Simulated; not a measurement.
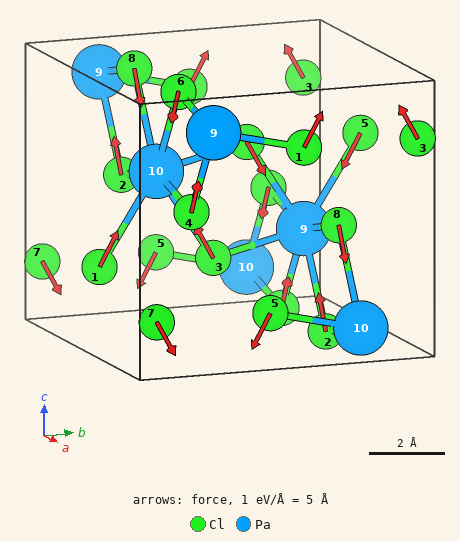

Starting geometry of crystalline PaCl4 (set up in I4_1/amd) with the computed forces as red arrows. A ball-and-stick model of the conventional cell (2 times the calculation's cell), seen slightly off an axis. Lengths and directions refer to the drawn axes.

The start goes back to a measured structure.

The calculation used an electronic-structure code, DFT, PAW plane waves, r2SCAN. Set-up: plane-wave cutoff 500 eV; k-point mesh 6 × 6 × 6; occupations gaussian; smearing width 0.0117 eV; no spin polarisation; cell and atoms relaxed; at most 40 steps.

Q: What follows when this structure is relaxed?

A: It isn't relaxed: the largest force vector, on Cl atoms, is 0.22 eV/Å. The atoms end up moving mostly along the starting forces (cosine between the two patterns 0.98). The largest moves relative to the cell, 0.073 Å, are those of 8 atoms (Cl1, Cl2, Cl3, Cl4 and others). Cl7 goes along [0 2 −3]. Pa stays in place. Cell: a = b 8.439 → 8.396 Å (−0.5 %), c 7.537 → 7.550 Å (+0.2 %). Volume −0.9 %. Some distances before and after: Cl1–Pa10 2.973 → 2.899 Å, Cl1–Pa9 2.660 → 2.680 Å. The space group stays I4_1/amd (No. 141). Over 4 accepted moves (5 points after the start) the energy falls by 7.1 meV per atom. The largest force component goes from 0.19 to 0.0028 eV/Å. Pressure: −0.74 GPa at the start and 0.00 GPa at the end. The SCF was repeated once at an unchanged geometry on a basis and grid sized afresh for the cell, which shifted the energy by less than 0.05 meV per atom at most.

The run behind this (10 atoms in its input) took 4.6 min (wall time) on 2 threads (processor not recorded). Launch command: `dft run input.yaml --threads 2 --pin off --max-ram 2560MiB --backend cpu --events-out ev --progress --plain --runs-dir out`. The program was a development build.
